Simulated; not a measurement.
Cell and atoms:

```
In P
1.0
     4.20628    0.00000    0.00000
    -2.10314    3.64274    0.00000
     0.00000    0.00000    6.90505
In P
2 2
Cartesian
  0.0000 2.4285 3.4514
  2.1031 1.2142 6.9039
  0.0000 2.4285 0.8643
  2.1031 1.2142 4.3168
```

What does this file describe?

The material is InP. Space group P6_3mc (No. 186), lattice primitive hexagonal. Prototype: wurtzite. The cell holds 4 atoms (2 In, 2 P), Z = 2. The polyhedra are InP4 tetrahedra; they share corners. Each In atom has four P in a tetrahedral arrangement at 2.58 to 2.59 Å around it. P sits among four In in a tetrahedral arrangement at 2.58 to 2.59 Å. The bonds build a three-dimensional framework.

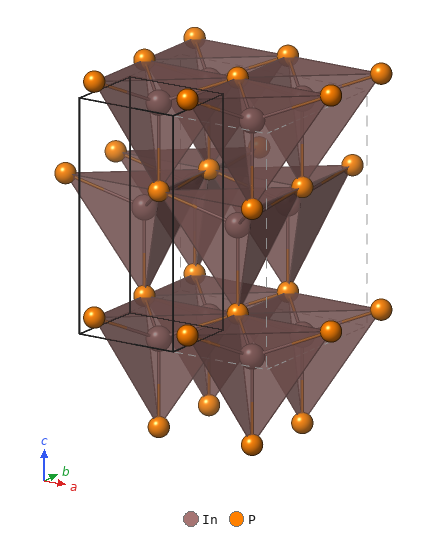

An orthographic polyhedral view of the structure, slightly off an axis. The structure is repeated 2×2×1 times; solid lines mark one conventional unit cell. Some atoms of the next cells are drawn as well. Colours: indium brown, phosphorus orange.

It derives from a structure listed in the Materials Project. Earlier steps of the study may have refined or changed the cell and positions. An electronic-structure calculation with the program was run on it.

A run of the PBE single point behind this (12 atoms in its input) needed 4 s of wall time on 4 threads of Arm Neoverse V1, with a peak memory of 0.71 GiB. Command: `dft run input.yaml --threads 4 --pin off --max-ram 10240MiB --backend cpu --events-out ev --progress --plain --runs-dir out`. The host was shared with other jobs. The program was a development build.
